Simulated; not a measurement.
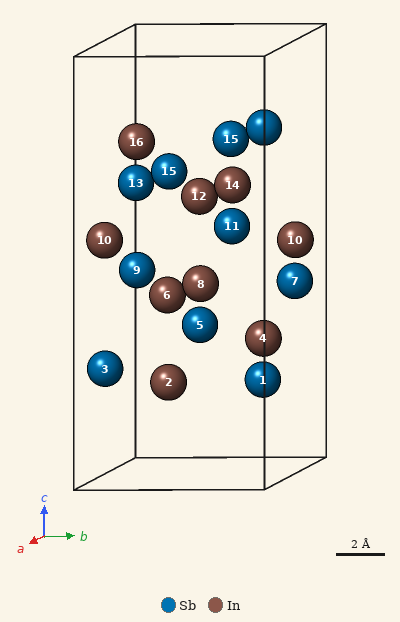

Fig. 1: The structure (spheres-only view of the cell of the calculation, with the vacuum cut short, seen slightly off an axis; atoms are numbered from 1 in the order of the input). An atom can appear more than once, as a periodic image.

**Single-point calculation, with input and output: In₈Sb₉ (part 1 of 2)**

In₈Sb₉ (slab, 17 atoms in the cell), computed with DFT r2SCAN, scalar-relativistic, plane waves, PAW, no spin polarisation.

The structure derives from an entry of the Crystallography Open Database. It belongs to a series of runs on one base structure; here: (2 1 0) slab cut from the bulk. Figures and captions count atoms from 1; the log counts them from 0 in places.

What the program printed:
```
Engine: dft, x86_64-unknown-linux-gnu
Pseudopotentials: kind: paw
Pseudopotential: Sb, paw, valence charge 15, recommended cutoff 500 eV (meta_gga), Sb.paw
Pseudopotential: In, paw, valence charge 13, recommended cutoff 500 eV (meta_gga), In.paw
Functional definition: r2SCAN
  parameter k0 = 0.174
  parameter k1 = 0.065
  parameter a1 = 4.9479
  exchange = r2scan_x(k0 = k0, k1 = k1, a1 = a1)
  correlation = r2scan_c
Crystal: 17 atoms, lattice volume = 1283.980 Å³
Basis set: ecut = 500 eV, 32621 PW (Γ), exchange–correlation on 192×240×800 points (64 copies of the dense FFT grid, shifted against one another)
Bands: 144, of which v1, the nominal top of the filled ones, is band 120 counted from 1 (119 counted from 0)
Symmetry: 1 space group operations
k-points: 16 of 30 (time reversal used)
Non-local potential: Sb, projectors of the file, l = 0: 2, l = 1: 2, l = 2: 2, l = 3: 2
Non-local potential: In, projectors of the file, l = 0: 2, l = 1: 2, l = 2: 2, l = 3: 2
PAW form: soft (Blöchl's): semilocal exchange-correlation on the pseudo side does not see the compensation charge
PAW frozen core: Sb, regenerated for the run's functional (the file was generated under x = pbe(κ = 0.804, μ = 0.2195149727645171), c = pbe(β = 0.06672455060314922))
PAW frozen core: In, regenerated for the run's functional (the file was generated under x = pbe(κ = 0.804, μ = 0.2195149727645171), c = pbe(β = 0.06672455060314922))
PAW one-centre angular grid: Sb, 590 points (default); XC on 160 Gauss nodes
PAW one-centre angular grid: In, 590 points (default); XC on 289 of its mesh's 2783 points in the sphere
Initial density: superposition of atomic densities (neutral atoms: chi_scale 0, normalization atom), corrected by the library's trained network
Initial wavefunctions: pseudopotential atomic-orbital guess
Functional: x = r2scan, c = r2scan; τ floored in thin density (d = 2e-4 eV/Å³)
SCF iter   1: F=—  HF=-103384.704259 eV  |F-HF|=—  |Δ(HF+E_count)|=         —  Δρ=4.26e-3  dr2=2.64e-1  dr2_τ=4.51e-2  ethr=1.77e-3  p=-0.000 e·Å  D=-5.35e-14 V/Å  ΔV_dip=0.00 eV  dr2_dipole=5.69e-6  V_vac-E_F(+/−)=4.85/4.85 eV  ⟨swp⟩=7.2  Hψ=9790  notcnv=0  defer=90
efield: sawtooth ramp at fractional position 0.9800 (placed from the atoms, in the widest stretch of the axis that holds none; the zero of the levels goes with the place), width 0.0400; the density the first Hamiltonian is built on has a dipole p = -0.000 e·Å; the dipole correction subtracts the counter field D = -5.35e-14 V/Å, which shifts the + side's vacuum level by +0.00 eV against the − side's; the planar-averaged density in the ramp window peaks in size at 2.8e-6 e/Å³
preconditioner: auto → LDOS  [metal: Δε(μ)=0.035 eV  Ē_g=13.254 eV  σ=0.100 eV  W_gap=0.19  n_scr=182 (ndim 8)  ℏωp=12.6 eV  f_vac=0.499  D(μ)=11.83/eV (n_scr^D=56)  β→1.0]
SCF iter   2: F=—  HF=-103384.765611 eV  |F-HF|=—  |Δ(HF+E_count)|=   6.14e-2  Δρ=2.21e-3  dr2=7.69e-2  dr2_τ=1.13e-3  ethr=1.10e-4  p=-0.000 e·Å  D=-3.20e-5 V/Å  ΔV_dip=0.00 eV  dr2_dipole=1.26e-5  V_vac-E_F(+/−)=4.79/4.78 eV  ⟨swp⟩=2.0  Hψ=4213  notcnv=0  defer=251
SCF iter   3: F=—  HF=-103384.745604 eV  |F-HF|=—  |Δ(HF+E_count)|=   2.00e-2  Δρ=7.39e-4  dr2=1.36e-2  dr2_τ=1.92e-4  ethr=3.22e-5  p=-0.000 e·Å  D=-1.38e-5 V/Å  ΔV_dip=0.00 eV  dr2_dipole=1.04e-6  V_vac-E_F(+/−)=4.82/4.82 eV  ⟨swp⟩=2.0  Hψ=3619  notcnv=0  defer=251
SCF iter   4: F=—  HF=-103384.745051 eV  |F-HF|=—  |Δ(HF+E_count)|=   5.53e-4  Δρ=2.42e-4  dr2=2.03e-3  dr2_τ=3.53e-5  ethr=5.71e-6  p=-0.000 e·Å  D=-1.29e-5 V/Å  ΔV_dip=0.00 eV  dr2_dipole=3.27e-7  V_vac-E_F(+/−)=4.82/4.82 eV  ⟨swp⟩=2.0  Hψ=3245  notcnv=0  defer=251
SCF iter   5: F=—  HF=-103384.745167 eV  |F-HF|=—  |Δ(HF+E_count)|=   1.16e-4  Δρ=1.23e-4  dr2=6.66e-4  dr2_τ=1.02e-5  ethr=8.51e-7  p=-0.000 e·Å  D=-8.50e-6 V/Å  ΔV_dip=0.00 eV  dr2_dipole=4.15e-8  V_vac-E_F(+/−)=4.82/4.82 eV  ⟨swp⟩=2.0  Hψ=3252  notcnv=0  defer=251
SCF iter   6: F=—  HF=-103384.745139 eV  |F-HF|=—  |Δ(HF+E_count)|=   2.84e-5  Δρ=4.30e-5  dr2=6.76e-5  dr2_τ=8.74e-7  ethr=2.79e-7  p=-0.000 e·Å  D=-9.35e-6 V/Å  ΔV_dip=0.00 eV  dr2_dipole=3.00e-9  V_vac-E_F(+/−)=4.82/4.82 eV  ⟨swp⟩=2.0  Hψ=3252  notcnv=0  defer=251
SCF iter   7: F=—  HF=-103384.744987 eV  |F-HF|=—  |Δ(HF+E_count)|=   1.52e-4  Δρ=1.86e-5  dr2=9.60e-6  dr2_τ=2.53e-7  ethr=2.83e-8  p=-0.000 e·Å  D=-8.65e-6 V/Å  ΔV_dip=0.00 eV  dr2_dipole=1.75e-10  V_vac-E_F(+/−)=4.82/4.82 eV  ⟨swp⟩=2.0  Hψ=3335  notcnv=0  defer=251
SCF iter   8: F=—  HF=-103384.744990 eV  |F-HF|=—  |Δ(HF+E_count)|=   3.03e-6  Δρ=7.25e-6  dr2=1.93e-6  dr2_τ=2.81e-8  ethr=4.02e-9  p=-0.000 e·Å  D=-9.26e-6 V/Å  ΔV_dip=0.00 eV  dr2_dipole=5.20e-11  V_vac-E_F(+/−)=4.82/4.82 eV  ⟨swp⟩=2.0  Hψ=3273  notcnv=0  defer=251
SCF iter   9: F=—  HF=-103384.744990 eV  |F-HF|=—  |Δ(HF+E_count)|=   5.23e-7  Δρ=3.30e-6  dr2=2.55e-7  dr2_τ=1.24e-8  ethr=8.07e-10  p=-0.000 e·Å  D=-9.37e-6 V/Å  ΔV_dip=0.00 eV  dr2_dipole=1.53e-10  V_vac-E_F(+/−)=4.82/4.82 eV  ⟨swp⟩=2.0  Hψ=3173  notcnv=0  defer=251
SCF iter  10: F=-103384.744990 eV  HF=-103384.744990 eV  |F-HF|=2.49e-8  |Δ(HF+E_count)|=   8.12e-9  Δρ=1.06e-6  dr2=2.16e-8  dr2_τ=7.06e-10  ethr=4.18e-11  p=-0.000 e·Å  D=-9.46e-6 V/Å  ΔV_dip=0.00 eV  dr2_dipole=2.97e-11  V_vac-E_F(+/−)=4.82/4.82 eV  ⟨swp⟩=21.2  Hψ=21048  notcnv=0
SCF 1 converged in 10 iterations: F = -103384.744990 eV  dr2 = 2.16e-8
  greatest PAW one-centre occupation: 0.994 electrons in one spin orbital (limit 2), on the Sb atom at site 16 (counted from 0), in its partial waves of l = 2
```

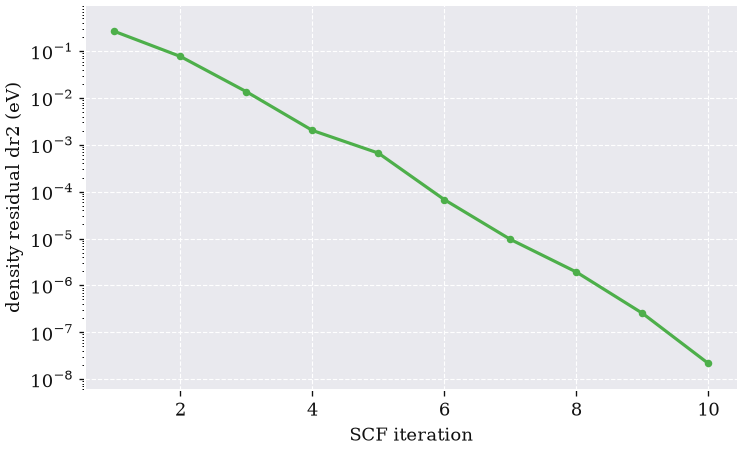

Fig. 2: Convergence of the self-consistent field: density residual dr2 against the SCF iteration. The residual falls at every step.

```
WARN: The output density's exchange-correlation potential varies sharply where the density is thin. Do not read a vacuum level from v_tot or v_xc, or from such a field of the output density. On a cell that repeats whose density bears no net charge and no dipole along the vacuum's axis use v_es (v_loc + v_h of the components); under efield.dipole_correction with no amplitude use v_es + v_field, which holds any external_charges[].barrier, or the levels of the report's work_function block, which leave it out; under a non-zero efield.amplitude the vacuum is tilted and has no level; on a cell that repeats and bears such a dipole with no correction it is tilted too, and efield.dipole_correction with no amplitude gives each side of its ramp a level where efield: is served; in a cell that repeats whose density bears a net charge (total_charge, or a fill off its count) it is curved and has none; of a slab under crystal.periodic whose density bears no net charge use v_es, which has a level on each side, short of where the two are joined; of another it falls or rises all the way out and has none; of a slab beside external_charges read slab_vacuum_level instead, which it has where they leave it neutral. The grid or the basis barely resolves most such structure, and the values can differ between equally converged runs; as a rule a tighter scf.convergence.dr2_threshold does not remove it. Where the density itself ripples (under the LDA too) a higher basis.ecutwfc lessens it. The files hold the spikes' plane waves up to the density's cutoff. Files: v_tot_of_output_density and the like, and their columns of v_z.tsv (output.write_potential); v_xc_of_output_density and the like, and their columns of v_comp_z.tsv (output.write_potential_components). Measured: with its Gaussian average of σ = 0.25 Å subtracted twice, the exchange-correlation potential is over 0.1 eV at 5766 of the grid points where the equally averaged density (valence and model cores) is under 1e-3 e/Å³, and 0.650 eV at the most among them, at an averaged density of 4.0e-9 e/Å³. The input density's (outcome.potential() and, of a run that writes arrays, v_tot and v_xc) is over 0.1 eV, so measured, at 5334 points of its own thin density, 0.510 eV at the most. See output.write_potential in the manual, Limitations
SCF converged after 10 iterations
Free energy (F): -103384.744990 eV
Harris-Foulkes:  -103384.744990 eV  (|F-HF|=2.49e-8)
Internal energy: -103384.686791 eV  (E = F + TS)
E sigma→0 (E₀):  -103384.715891 eV
Entropy (-TS):   -0.058199 eV (-3.423 meV/atom)
Fermi energy:    0.580019 eV
Dipole field:    D = -0.000012 V/Å  (p = -0.000088 e·Å, saw-weighted, corrected)
Work function:   Φ+ = 4.8249 eV   Φ− = 4.8246 eV
Levels:          The Fermi level and band energies are counted from a zero that moves with the ramp; work functions are not
--- Per-component energies (eV) ---
  E_band       = -3989.747393
  E_kinetic    = 3786.504772
  E_local      = -163438.732228  (includes V_loc(G=0)·N_el)
  E_nonlocal   = 6209.032207
  E_hartree    = 79081.661065
  E_xc         = -2741.733556
  E_vxc        = -1764.516794  (∫ρ·V_xc dr)
  E_paw        = -74894.771910  (= ΣΔE_a)
  E_vpaw       = -7068.977350  (= ΣTr[D̂ρ^β])
  E_aug_tail   = 0.000055  (compensation charges beyond the density's cutoff)
  E_vtau       = 123.621473  (kinetic-family band-sum trace: ∫τ·v_τ [+ j·A + Jᵃ·Aᵃ] dr)
  E_efield     = 0.000000  (sawtooth field / dipole correction)
  E_vefield    = 0.000000  (∫n·V_field dr)
  E_ewald      = 48601.074105
  E_core_change = 12.278700  (= ΣΔE_core)
  E_smearing   = -0.058199  (= −TS)
  E_closure    = 0.000000  (closes the sum)
  Σ components = -103384.744990   (vs F -103384.744990, Δ=0.00e0)
--- Forces (eV/Å), atoms counted from 1 ---
  atom   1  Sb    -0.38655098     0.19271700    -0.29870812
  atom   2  In     0.83434772     0.46272793     0.72839587
  atom   3  Sb     0.17655230    -0.53779043    -0.49940564
  atom   4  In    -0.17920655    -0.06247562    -0.09059683
  atom   5  Sb    -0.30645251    -0.15713620    -0.08164349
  atom   6  In    -0.16671900     0.09152723    -0.00327195
  atom   7  Sb    -0.11850884    -0.00072276     0.13023181
  atom   8  In     0.15413536    -0.00025864     0.03764222
  atom   9  Sb    -0.01592806     0.00059332    -0.00021257
  atom  10  In     0.15432202    -0.00066414    -0.03718690
  atom  11  Sb    -0.11815782     0.00162370    -0.13102344
  atom  12  In    -0.16590840    -0.09272910     0.00374809
  atom  13  Sb    -0.30762373     0.15835800     0.08038557
  atom  14  In    -0.17846747     0.06205590     0.09031057
  atom  15  Sb     0.17616574     0.53972057     0.50002923
  atom  16  In     0.83534486    -0.46240279    -0.72771401
  atom  17  Sb    -0.38735612    -0.19514459     0.29902001
  max |Σ_I F_I| component: 1.15e-5 eV/Å
--- Stress (GPa, compression-positive) ---
       -0.517892       0.000260       0.000050
        0.000260      -0.495615      -0.162544
        0.000050      -0.162544       0.142833
  P = ⅓ Tr σ = -0.2902 GPa (-2.902 kbar)
--- Band table (eV; the first three rows and the last of 16) ---
  k-point 0: bands = ["-28.7772", "-28.7759", "-28.7707", "-28.7696", "-28.7533", "-28.7519", "-28.7423", "-28.7409", "-28.7289", "-28.7282", "-28.7274", "-28.7261", "-28.7226", "-28.7216", "-28.7178", "-28.7172", "-28.7038", "-28.7031", "-28.7003", "-28.6997", "-28.6817", "-28.6815", "-28.6733", "-28.6630", "-28.6563", "-28.5538", "-28.5536", "-28.5389", "-28.5387", "-28.5167", "-28.5160", "-28.5102", "-28.5095", "-28.4716", "-28.4711", "-28.4534", "-28.4531", "-28.4493", "-28.4487", "-28.4426", "-28.4420", "-28.4145", "-28.4139", "-28.3800", "-28.3794", "-14.6904", "-14.6898", "-14.6821", "-14.6816", "-14.6511", "-14.6504", "-14.5714", "-14.5660", "-14.5637", "-14.5581", "-14.5522", "-14.5513", "-14.5455", "-14.5361", "-14.5107", "-14.5046", "-14.4646", "-14.4591", "-14.4559", "-14.4542", "-14.4518", "-14.4508", "-14.4472", "-14.4396", "-14.4327", "-14.4315", "-14.3825", "-14.3790", "-14.3663", "-14.3640", "-14.3176", "-14.3166", "-14.2983", "-14.2975", "-14.2877", "-14.2867", "-14.2295", "-14.2286", "-14.2110", "-14.2103", "-10.1484", "-9.6111", "-8.9145", "-8.5341", "-8.4899", "-8.2938", "-8.2764", "-7.9449", "-7.9104", "-5.1739", "-5.0817", "-5.0292", "-4.9449", "-4.7589", "-3.9073", "-2.5119", "-2.3861", "-2.3758", "-2.0129", "-1.9879", "-1.9031", "-1.8313", "-1.5594", "-1.5428", "-1.3405", "-1.2202", "-0.9242", "-0.8641", "-0.6736", "-0.1340", "-0.1215", "-0.0166", "0.0464", "0.4530", "0.6713", "0.8255", "1.0734", "1.5545", "2.4979", "2.8164", "2.8890", "3.0897", "3.4716", "3.5499", "3.5870", "3.7105", "3.9006", "4.0125", "4.1511", "4.3236", "4.4159", "4.6857", "4.8723", "4.9010", "5.0849", "5.1100", "5.3115", "5.3162", "5.3497"]
```

Cost: the r2SCAN single point behind this (17 atoms in its input) needed 72 s of wall time on 4 threads of AMD EPYC 9R45 (Zen 5), with a peak memory of 7.3 GiB. Launch command: `dft run input.yaml --threads 4 --pin off --max-ram 10240MiB --backend cpu --events-out ev --progress --plain --runs-dir out`. The host was shared, and the program was a development build.
